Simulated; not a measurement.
NbN: geometry relaxation (part 1 of 4)

System: NbN (slab, 40 atoms in the cell).
Method: DFT PBE, scalar-relativistic, plane waves, PAW, no spin polarisation.

The structure derives from an entry of the Crystallography Open Database. The input holds or restrains some coordinates. It belongs to a series of runs on one base structure; here: stripe over 1 of 3 cells, two steps.

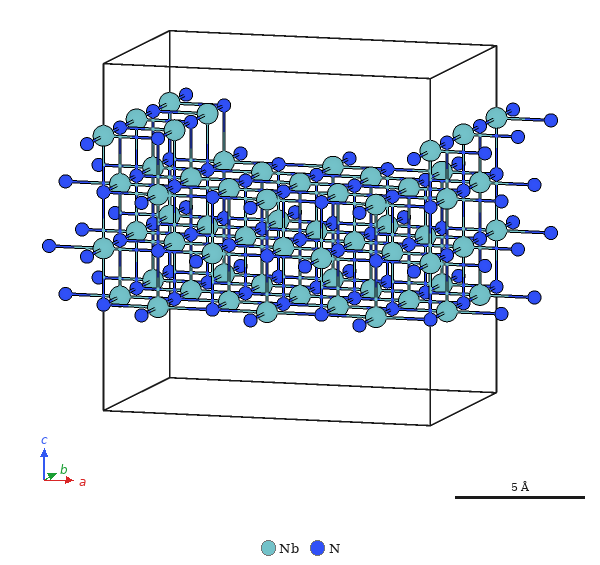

The starting structure (ball-and-stick view of the 1 × 2 repeat of the cell, with the vacuum cut short, seen slightly off an axis; bonded neighbours outside the cell are drawn too). An atom can appear more than once, as a periodic image.

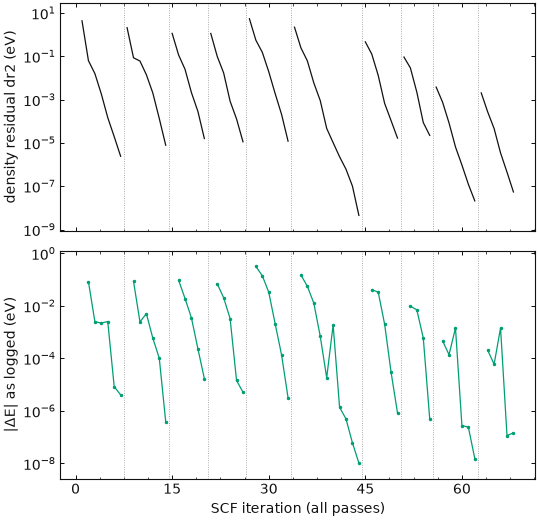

Convergence of the self-consistent field: density residual dr2 and size of the energy change against the SCF iteration. The dotted lines part the SCF passes of the relaxation: geometry steps, rejected trials and re-solves on a re-selected basis. The 10 passes take 5 to 11 iterations each, 68 in all.

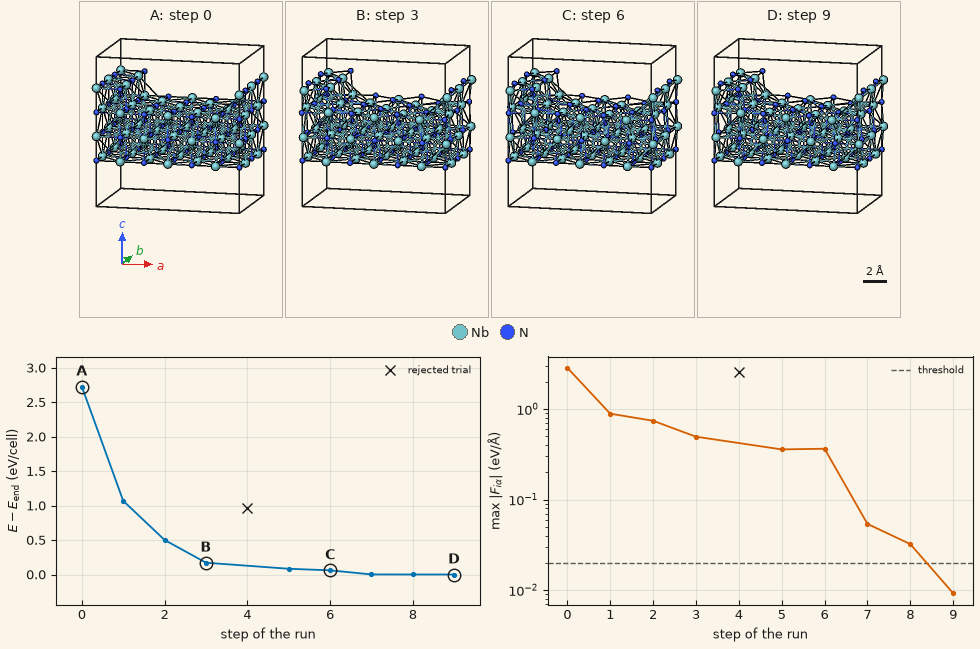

Frames of the restrained relaxation (ball-and-stick view of the 1 × 2 repeat of the cell, with the vacuum cut short, seen slightly off an axis) above the curves, on which the letters mark them (the first geometry is step 0 here and step 1 in the log).

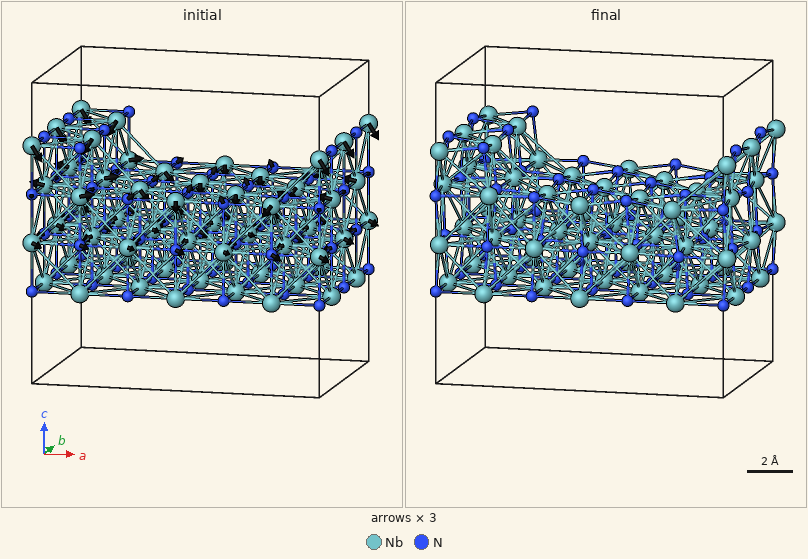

Before (left) and after (right) the restrained relaxation, at one scale (ball-and-stick view of the 1 × 2 repeat of the cell, with the vacuum cut short, seen slightly off an axis). The black arrows give the displacements, magnified 3 times. The largest moves, 0.30 Å, are those of Nb37 and Nb39. Largest moves by element: Nb 0.30 Å, N 0.18 Å. The cell stays as it was. Distances before and after: Nb25–Nb27 3.127 → 3.481 Å, Nb11–Nb31 3.127 → 2.830 Å, Nb25–N26 2.211 → 2.465 Å, Nb37–Nb39 3.127 → 2.909 Å. Among the angles that change: Nb29–N34–Nb33 180.0° → 163.0°, Nb3–N6–Nb3 180.0° → 163.8°, Nb39–N38–Nb39 180.0° → 164.8°. Over 9 geometry steps the energy falls by 2.727 eV per cell of the calculation. The largest force component left free by the constraints goes from 2.9 to 0.0092 eV/Å. The line search rejected the trial step at point 4 (counted from 0) and went back. (Atoms are counted from 1 in the order of the input.)

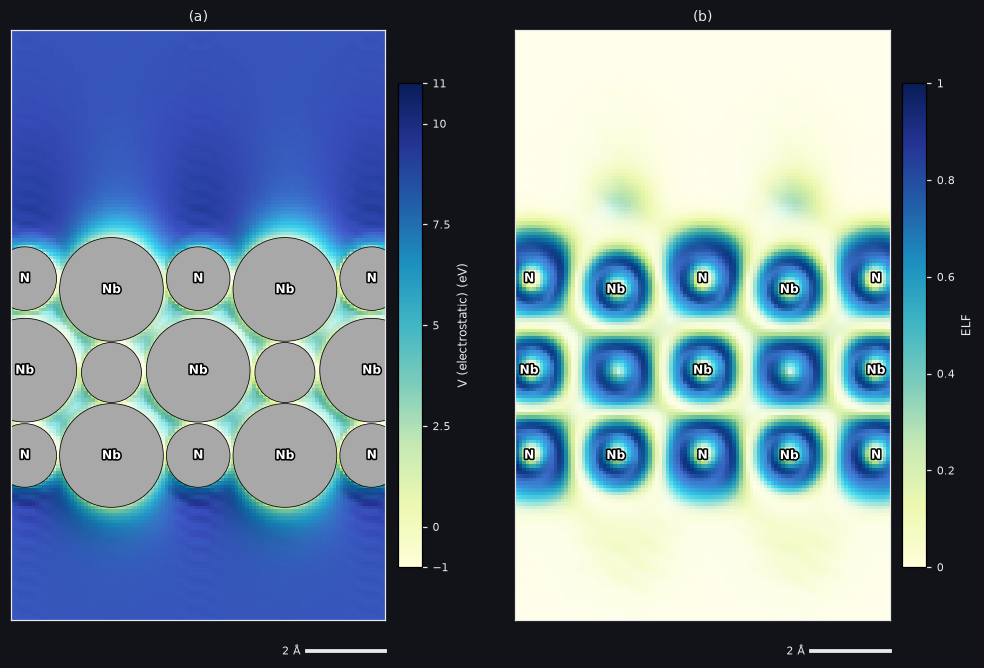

(a) electrostatic potential energy of an electron; (b) electron localisation function on the (100) plane of the calculation cell, a cut from vacuum to vacuum. Grey discs, where drawn, cover atomic cores. Atoms in the plane: N and Nb. Nb–N (2.18 Å): the ELF peaks at about 0.80 in the valence shell of N, 0.6 Å from its nucleus, and drops to about 0.20 between the two atoms; no shared pair; the contact is polar. Nb–N (2.21 Å): the ELF is about 0.15 at the midpoint (no shared pair; the contact is polar). Nb–N (2.33 Å): the ELF is about 0.15 at the midpoint; no shared pair; the contact is polar. The strong features right at Nb lie inside the PAW spheres (semicore, d or f shells) and say nothing about bonding. The plotted fields are those of the smooth pseudo-waves, so they aren't physical inside the PAW spheres.

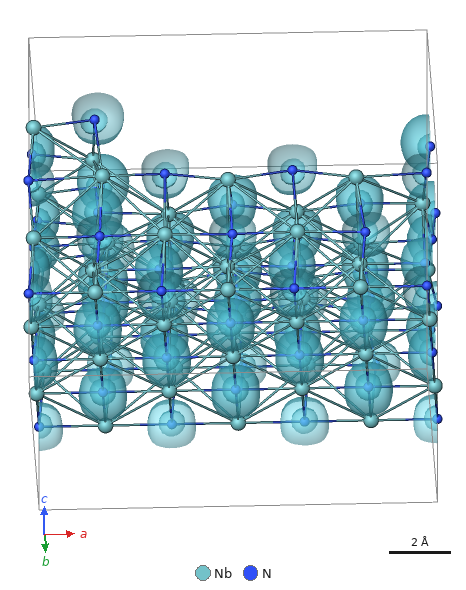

Isosurface of the ELF at 0.7 (cyan), seen at an oblique angle. Core shells and regions of very low density are left out. Sticks mark near contacts. Values along some short contacts: Nb–N (2.04 Å): the ELF is about 0.25 at the midpoint; a polar contact without a shared pair, in a metal. Nb–Nb (2.83 Å): the ELF is about 0.30 at the midpoint (no shared electron pair).

The input and output of the run follow.

Input:
```yaml
crystal:
  lattice:
    - [13.2646291963, 0.0, 0.0]
    - [0.0, 4.4215430654, 0.0]
    - [0.0, 0.0, 18.6323145981]
  atoms:
    - { symbol: Nb, position: [0.1666666667, 0.0, 0.0805052959] }
    - { symbol: "N", position: [0.0, 0.0, 0.0805052959] }
    - { symbol: Nb, position: [0.1666666667, 0.5, 0.1991578402] }
    - { symbol: "N", position: [0.0, 0.5, 0.1991578402] }
    - { symbol: Nb, position: [0.0, 0.0, 0.1991578402] }
    - { symbol: "N", position: [0.1666666667, 0.0, 0.1991578402] }
    - { symbol: Nb, position: [0.0, 0.5, 0.0805052959] }
    - { symbol: "N", position: [0.1666666667, 0.5, 0.0805052959] }
    - { symbol: Nb, position: [0.5, 0.0, 0.0805052959] }
    - { symbol: "N", position: [0.3333333333, 0.0, 0.0805052959] }
    - { symbol: Nb, position: [0.5, 0.5, 0.1991578402] }
    - { symbol: "N", position: [0.3333333333, 0.5, 0.1991578402] }
    - { symbol: Nb, position: [0.3333333333, 0.0, 0.1991578402] }
    - { symbol: "N", position: [0.5, 0.0, 0.1991578402] }
    - { symbol: Nb, position: [0.3333333333, 0.5, 0.0805052959] }
    - { symbol: "N", position: [0.5, 0.5, 0.0805052959] }
    - { symbol: Nb, position: [0.8333333333, 0.0, 0.0805052959] }
    - { symbol: "N", position: [0.6666666667, 0.0, 0.0805052959] }
    - { symbol: Nb, position: [0.8333333333, 0.5, 0.1991578402] }
    - { symbol: "N", position: [0.6666666667, 0.5, 0.1991578402] }
    - { symbol: Nb, position: [0.6666666667, 0.0, 0.1991578402] }
    - { symbol: "N", position: [0.8333333333, 0.0, 0.1991578402] }
    - { symbol: Nb, position: [0.6666666667, 0.5, 0.0805052959] }
    - { symbol: "N", position: [0.8333333333, 0.5, 0.0805052959] }
    - { symbol: Nb, position: [0.1666666667, 0.0, 0.3178103844] }
    - { symbol: "N", position: [0.0, 0.0, 0.3178103844] }
    - { symbol: Nb, position: [0.0, 0.5, 0.3178103844] }
    - { symbol: "N", position: [0.1666666667, 0.5, 0.3178103844] }
    - { symbol: Nb, position: [0.5, 0.0, 0.3178103844] }
    - { symbol: "N", position: [0.3333333333, 0.0, 0.3178103844] }
    - { symbol: Nb, position: [0.3333333333, 0.5, 0.3178103844] }
    - { symbol: "N", position: [0.5, 0.5, 0.3178103844] }
    - { symbol: Nb, position: [0.8333333333, 0.0, 0.3178103844] }
    - { symbol: "N", position: [0.6666666667, 0.0, 0.3178103844] }
    - { symbol: Nb, position: [0.6666666667, 0.5, 0.3178103844] }
    - { symbol: "N", position: [0.8333333333, 0.5, 0.3178103844] }
    - { symbol: Nb, position: [0.1666666667, 0.5, 0.4364629287] }
    - { symbol: "N", position: [0.0, 0.5, 0.4364629287] }
    - { symbol: Nb, position: [0.0, 0.0, 0.4364629287] }
    - { symbol: "N", position: [0.1666666667, 0.0, 0.4364629287] }
basis:
  ecutwfc: 420
kpoints:
  mp_grid: { grid: [3, 8, 1] }
hamiltonian:
  xc: pbe
scf:
  occupations: { method: gaussian, width: 0.1 }
output:
  forces: true
  eigenvalues: true
  populations: true
  write_density: true
  write_potential: true
  elf: true
  volumetric_format: npy
relax:
  adjacent_minimum: "off"
  f_tol: 0.02
  max_steps: 45
  constraints: [{ sites: [0, 1, 6, 7, 8, 9, 14, 15, 16, 17, 22, 23] }]
efield:
  axis: 3
  dipole_correction: true
  ramp_width: 0.04
```

Launch command:
```bash
dft run input.yaml --threads 4 --pin off --max-ram 11264MiB --backend cpu --events-out ev --progress --plain --runs-dir out
```

What the program printed:
```
Engine: dft, x86_64-unknown-linux-gnu
Pseudopotentials: kind: paw
Pseudopotential: Nb, paw, valence charge 13, recommended cutoff 420 eV (normal), Nb.paw
Pseudopotential: N, paw, valence charge 5, recommended cutoff 420 eV (normal), N.paw
Functional definition: PBE
  parameter kappa = 0.804
  parameter beta = 0.06672455060314922
  exchange = pbe_x(kappa = kappa, mu = beta*pi^2/3)
  correlation = pbe_c(beta = beta)
Crystal: 40 atoms, lattice volume = 1092.788 Å³
Basis set: ecut = 420 eV, 21401 PW (Γ), exchange–correlation on 180×60×250 points (8 copies of the dense FFT grid, shifted against one another)
Bands: 220, of which v1, the nominal top of the filled ones, is band 180 counted from 1 (179 counted from 0)
Symmetry: 4 space group operations
Space group: Pma2 (ITA 28), of the structure as read, at distance tolerance 1.0e-4 Å
k-points: 10 of 24
Non-local potential: Nb, projectors of the file, l = 0: 3, l = 1: 2, l = 2: 2, l = 3: 1
Non-local potential: N, projectors of the file, l = 0: 2, l = 1: 2, l = 2: 1
PAW form: soft (Blöchl's): semilocal exchange-correlation on the pseudo side does not see the compensation charge
PAW one-centre angular grid: Nb, 590 points (default); XC on 64 Gauss nodes
PAW one-centre angular grid: N, 110 points (default); XC on 64 Gauss nodes
Initial density: superposition of atomic densities (neutral atoms: chi_scale 0, normalization atom), corrected by the library's trained network
Initial wavefunctions: pseudopotential atomic-orbital guess
Functional: x = pbe(κ = 0.804, μ = 0.2195149727645171), c = pbe(β = 0.06672455060314922)
SCF iter   1: F=—  HF=-98750.644843 eV  |F-HF|=—  |Δ(HF+E_count)|=         —  Δρ=5.89e-3  dr2=4.38e0  ethr=1.77e-3  p=0.143 e·Å  D=2.37e-2 V/Å  ΔV_dip=-0.44 eV  dr2_dipole=2.85e0  V_vac-E_F(+/−)=3.10/3.55 eV  ⟨swp⟩=7.3  Hψ=10794  notcnv=0
efield: sawtooth ramp at fractional position 0.7385 (placed from the atoms, in the widest stretch of the axis that holds none; the zero of the levels goes with the place), width 0.0400; the density the first Hamiltonian is built on has a dipole p = 0.143 e·Å; the dipole correction subtracts the counter field D = 2.37e-2 V/Å, which shifts the + side's vacuum level by -0.44 eV against the − side's; the planar-averaged density in the ramp window peaks in size at 1.0e-4 e/Å³
preconditioner: auto → LDOS  [metal: Δε(μ)=0.006 eV  Ē_g=7.861 eV  σ=0.100 eV  W_gap=0.04  n_scr=230 (ndim 8)  ℏωp=15.9 eV  f_vac=0.512  D(μ)=30.97/eV (n_scr^D=230)  β→1.0]
SCF iter   2: F=—  HF=-98750.561654 eV  |F-HF|=—  |Δ(HF+E_count)|=   8.32e-2  Δρ=1.78e-3  dr2=6.30e-2  ethr=1.22e-3  p=0.041 e·Å  D=6.71e-3 V/Å  ΔV_dip=-0.12 eV  dr2_dipole=4.87e-3  V_vac-E_F(+/−)=3.26/3.39 eV  ⟨swp⟩=1.7  Hψ=2557  notcnv=0  defer=54
SCF iter   3: F=—  HF=-98750.564168 eV  |F-HF|=—  |Δ(HF+E_count)|=   2.51e-3  Δρ=8.40e-4  dr2=1.60e-2  ethr=1.75e-5  p=0.036 e·Å  D=5.92e-3 V/Å  ΔV_dip=-0.11 eV  dr2_dipole=3.88e-3  V_vac-E_F(+/−)=3.26/3.37 eV  ⟨swp⟩=3.1  Hψ=3784  notcnv=0  defer=137
SCF iter   4: F=—  HF=-98750.561945 eV  |F-HF|=—  |Δ(HF+E_count)|=   2.22e-3  Δρ=2.57e-4  dr2=1.83e-3  ethr=4.44e-6  p=0.031 e·Å  D=5.15e-3 V/Å  ΔV_dip=-0.10 eV  dr2_dipole=2.10e-5  V_vac-E_F(+/−)=3.26/3.36 eV  ⟨swp⟩=2.8  Hψ=3592  notcnv=0  defer=137
SCF iter   5: F=—  HF=-98750.564484 eV  |F-HF|=—  |Δ(HF+E_count)|=   2.54e-3  Δρ=7.35e-5  dr2=1.48e-4  ethr=5.08e-7  p=0.030 e·Å  D=5.04e-3 V/Å  ΔV_dip=-0.09 eV  dr2_dipole=8.81e-6  V_vac-E_F(+/−)=3.26/3.35 eV  ⟨swp⟩=2.9  Hψ=4223  notcnv=0  defer=30
SCF iter   6: F=—  HF=-98750.564493 eV  |F-HF|=—  |Δ(HF+E_count)|=   8.44e-6  Δρ=2.67e-5  dr2=1.96e-5  ethr=4.10e-8  p=0.030 e·Å  D=4.98e-3 V/Å  ΔV_dip=-0.09 eV  dr2_dipole=5.38e-7  V_vac-E_F(+/−)=3.26/3.35 eV  ⟨swp⟩=2.3  Hψ=3167  notcnv=0  defer=30
SCF iter   7: F=-98750.564495 eV  HF=-98750.564497 eV  |F-HF|=1.23e-6  |Δ(HF+E_count)|=   4.08e-6  Δρ=1.03e-5  dr2=2.43e-6  ethr=2.78e-9  p=0.030 e·Å  D=4.97e-3 V/Å  ΔV_dip=-0.09 eV  dr2_dipole=2.50e-7  V_vac-E_F(+/−)=3.26/3.35 eV  ⟨swp⟩=24.3  Hψ=24014  notcnv=0
WARN: efield: at this solve's end the planar-averaged density reaches 7.06e-5 e/Å³ inside the ramp window [0.6848, 0.8322] (bound 1e-5 e/Å³); the window's nearer edge stands 4.63 Å from this solve's nearest atom along the axis. Its work functions, free energy, forces, stress, dipole, levels and responses can be off, and this figure does not tell by how much. A short vacuum, a low `basis.ecutwfc` or `basis.ecutrho_ratio` and negative occupations (`scf.occupations.method`) can put density there. See the manual's quickstart, § The vacuum guard
SCF 1 converged in 7 iterations: F = -98750.564495 eV  dr2 = 2.43e-6
  Residual-converged pass: ⟨swp⟩=1.0  Hψ=2240  notcnv=0  max |occ|·‖R‖ = 7.0e-9 eV (tolerance 1.0e-8 eV)  dr2=2.43e-6  dr2_onsite=3.82e-8  max |Δocc| = 3.4e-10
  greatest PAW one-centre occupation: 0.998 electrons in one spin orbital (limit 2), on the Nb atom at site 24 (counted from 0), in its partial waves of l = 0
relax step   1: F+E_penalty+E_count = -98750.56449542 eV  Δ(F+E_penalty+E_count) = +0.000e0 eV  max|allowed force component| = 2.864e0 eV/Å  Δτ_max = 0.0000 Å  (7 SCF iters, dr2 threshold 1.00e-5 eV, accepted)
Initial density: handed on by an earlier stage of this run
Initial wavefunctions: those handed on with the density
iter 1 solved again at ethr=4.28e-4 eV; its pass at ethr=3.10e-3 eV (dr2=1.54e0 eV) is discarded
```

A run of the PBE relaxation behind this (40 atoms in its input) took 7.7 min of wall time on 4 threads of Intel Xeon 6975P-C (Granite Rapids), with a peak memory of 5 GiB. The host was shared, so the time is rough. The program was a development build.
